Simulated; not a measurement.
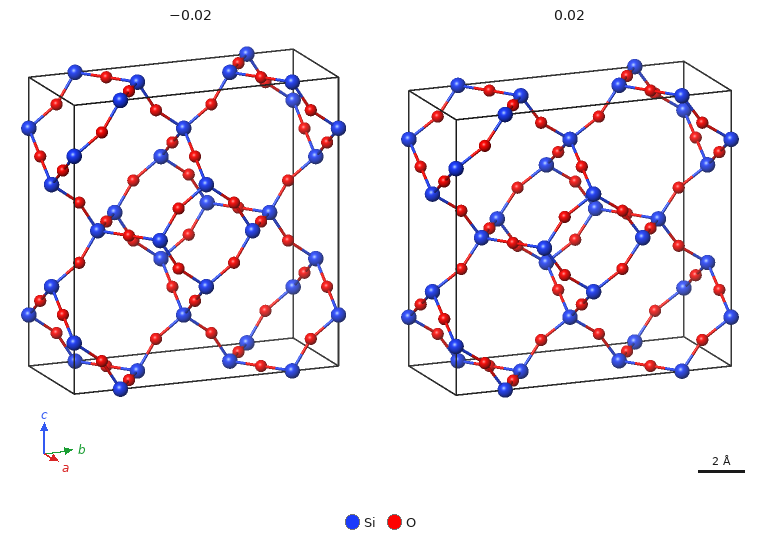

Crystalline SiO₂ (set up in I4/mmm), under biaxial strain in the a–b plane (c and atoms relaxed), with energies (extrapolated to zero smearing) counted from the relaxed crystal, which is the row at zero. The picture shows the first and the last member. A ball-and-stick model of the conventional cell (4 times the calculation's cell), seen slightly off an axis. Lengths and directions refer to the drawn axes.

Computed with an electronic-structure code: DFT PBE, scalar-relativistic, plane waves, PAW. Settings: plane-wave cutoff 420 eV; k-point mesh 6 × 6 × 6; occupations gaussian; smearing width 0.02 eV; no spin polarisation; force threshold 0.008 eV/Å.

```json
{"strain": "−0.02", "energy (meV/atom)": "8.22", "a (Å)": "5.168", "b (Å)": "12.488", "c (Å)": "13.041", "band gap (eV)": "5.35"}
{"strain": "−0.01", "energy (meV/atom)": "?", "a (Å)": "?", "b (Å)": "?", "c (Å)": "?", "band gap (eV)": "?"}
{"strain": "0.0", "energy (meV/atom)": "0.00", "a (Å)": "5.273", "b (Å)": "12.743", "c (Å)": "12.743", "band gap (eV)": "5.36"}
{"strain": "0.01", "energy (meV/atom)": "2.07", "a (Å)": "5.326", "b (Å)": "12.870", "c (Å)": "12.589", "band gap (eV)": "5.30"}
{"strain": "0.02", "energy (meV/atom)": "8.18", "a (Å)": "5.378", "b (Å)": "12.998", "c (Å)": "12.438", "band gap (eV)": "5.23"}
```

> Estimate the missing row from the others, and compare with the calculation.

A parabola through three neighbouring rows (−0.02, 0.0, 0.01) gives, with Lagrange weights, (0.3333)(8.22) + (1.0000)(0.00) + (−0.3333)(2.07) = 2.05 meV/atom. The calculation gives 2.01 meV/atom (a = 5.220 Å, b = 12.615 Å, c = 12.891 Å). The estimate is 0.04 meV/atom too high. For the gap a parabola through the rows −0.02, 0.0, 0.01 gives 5.38 eV, and the calculation 5.37 eV (semilocal gaps, lower than measured ones as a rule). From the first member to the last: O–Si 1.596 → 1.634 Å, O–Si 1.607 → 1.621 Å.

The whole series:

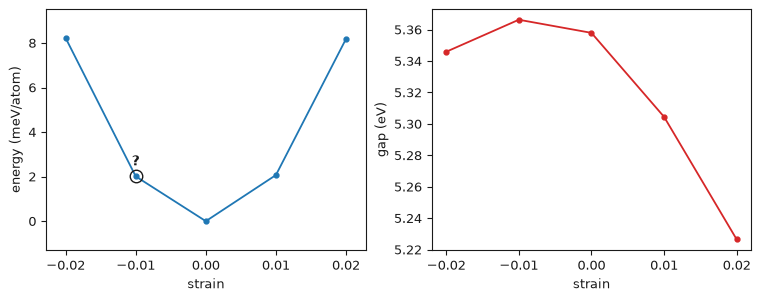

Whether another phase lies lower wasn't checked.

Wall times with 12 atoms in the input, where recorded: PBE single point, 14 s; PBE cell relaxation (4 runs), 2.8 to 3.1 min each. They ran on 2 threads of Arm Neoverse N1. Launch command: `dft run input.yaml --threads 2 --pin off --max-ram 5120MiB --backend cpu --events-out ev --progress --plain --runs-dir out`. Each time covers all that its run computed. The hosts were shared with other jobs. The program was a development build.
